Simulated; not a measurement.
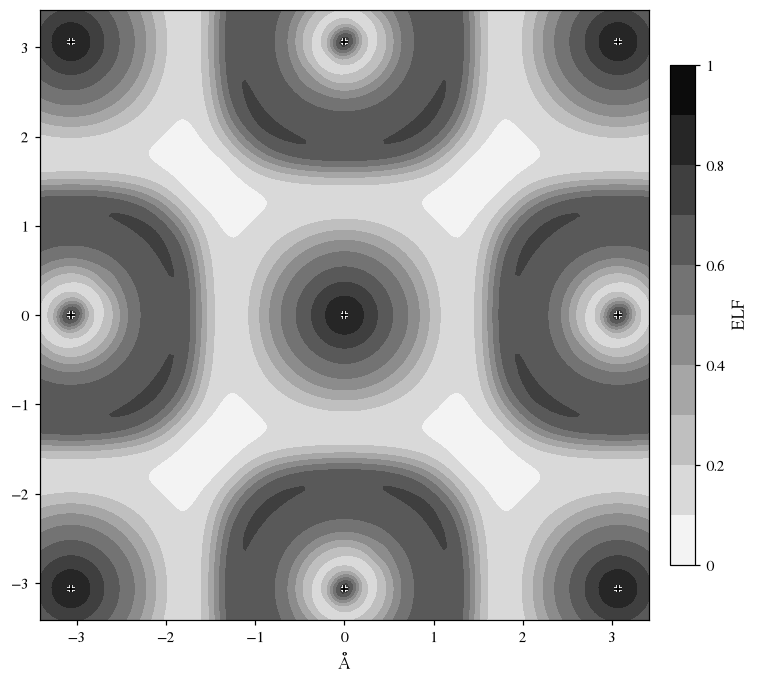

The electron localisation function on a plane through atoms (crosses mark nuclei in the plane).

Theory: DFT, PBE, PAW with the program's default frozen-core files, scalar-relativistic.

Candidates:
A. ZnO, a = 3.25 Å, b = 3.25 Å, c = 5.20 Å, α = 90.00°, β = 90.00°, γ = 120.00°. Space group P6₃mc; computed pressure about 5 GPa in this cell.
B. AgI, a = 6.13 Å, b = 6.13 Å, c = 6.13 Å, α = 90.00°, β = 90.00°, γ = 90.00°. Space group Fm-3m.
C. Al, a = 4.07 Å, b = 4.07 Å, c = 4.07 Å, α = 90.00°, β = 90.00°, γ = 90.00°. Space group Fm-3m; computed pressure about −2 GPa in this cell; computed without spin polarisation.

> Which candidate gave the map?

Candidate B: AgI on the (100) plane of the conventional cell, which holds Ag and I. Ag–I (3.06 Å): the ELF is about 0.30 at the midpoint and 0.15 at its lowest between the atoms.

Timing: 3 timed runs behind this took 1.1 to 40 s of wall time each, on one thread of Intel Xeon Platinum 8488C (Sapphire Rapids). The hosts were shared, so the times are rough. The program was a development build.
